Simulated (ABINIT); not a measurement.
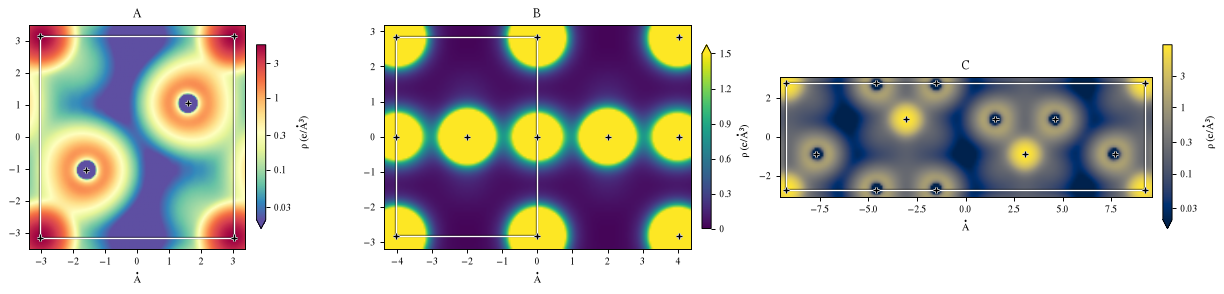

The valence pseudo-density of 3 systems, each on a plane through atoms (crosses mark nuclei in the plane).

These are results of Kohn-Sham DFT of a periodic cell, TB-mBJ, JTH PAW LDA v2.0 (ABINIT 10.8.3), not measurements.

System 1: MoS₂, the (110) plane of the conventional cell. Space group R3m.

```
Mo S
1.0
     3.16000    0.00000    0.00000
    -1.58000    2.73664    0.00000
     0.00000    0.00000   18.45000
Mo S
3 6
Direct
  0.00000 0.00000 0.00000
  0.66667 0.33333 0.33333
  0.33333 0.66667 0.66667
  0.33333 0.66667 0.08367
  0.00000 0.00000 0.41700
  0.66667 0.33333 0.75033
  0.00000 0.00000 0.25000
  0.66667 0.33333 0.58333
  0.33333 0.66667 0.91667
```

System 2: HfS₂, the (110) plane of the conventional cell. Space group P-3m1; a cell that goes back to a database of computed crystals (as listed there, or changed since), not necessarily the ambient phase.

```
Hf S
1.0
     3.63966    0.00000    0.00000
    -1.81983    3.15204    0.00000
     0.00000    0.00000    6.05556
Hf S
1 2
Cartesian
  0.0000 0.0000 0.0000
  0.0000 2.1014 1.4294
  1.8199 1.0507 4.6261
```

System 3: NbAgO₃, the (101̄) plane of the conventional cell. Space group Pm-3m; a cell that goes back to a database of computed crystals (as listed there, or changed since), not necessarily the ambient phase.

```cif
data_structure
_symmetry_space_group_name_H-M 'P 1'
_symmetry_Int_Tables_number 1
_cell_length_a 4.0240
_cell_length_b 4.0240
_cell_length_c 4.0240
_cell_angle_alpha 90.000
_cell_angle_beta 90.000
_cell_angle_gamma 90.000
_cell_volume 65.16
loop_
_atom_site_label
_atom_site_type_symbol
_atom_site_fract_x
_atom_site_fract_y
_atom_site_fract_z
_atom_site_occupancy
Ag1 Ag 0.50000 0.50000 0.50000 1
Nb1 Nb 0.00000 0.00000 0.00000 1
O1 O 0.00000 0.00000 0.50000 1
O2 O 0.00000 0.50000 0.00000 1
O3 O 0.50000 0.00000 0.00000 1
```

Match each panel to its system.

Answer. Panel A is system 2, HfS₂: the plane holds Hf and S. Hf–S (2.54 Å): ρ is about 0.48 e/Å³ halfway. Panel B is system 3, NbAgO₃: the plane holds Ag, Nb and O. Nb–O (2.01 Å): ρ at the midpoint is about 0.81 e/Å³. Panel C is system 1, MoS₂: the plane holds Mo and S. Mo–S (2.39 Å): ρ at the midpoint is about 0.66 e/Å³.

Time and hardware: 3 timed runs behind this (TB-mBJ band structure; inputs of 3 to 5 atoms) needed 3.7 to 25 min of wall time each, on 1 to 4 threads or MPI ranks of Arm Neoverse V2. Launch command of the longest: `abinit run.abi > log 2>&1`. The hosts were shared, so the times are rough.
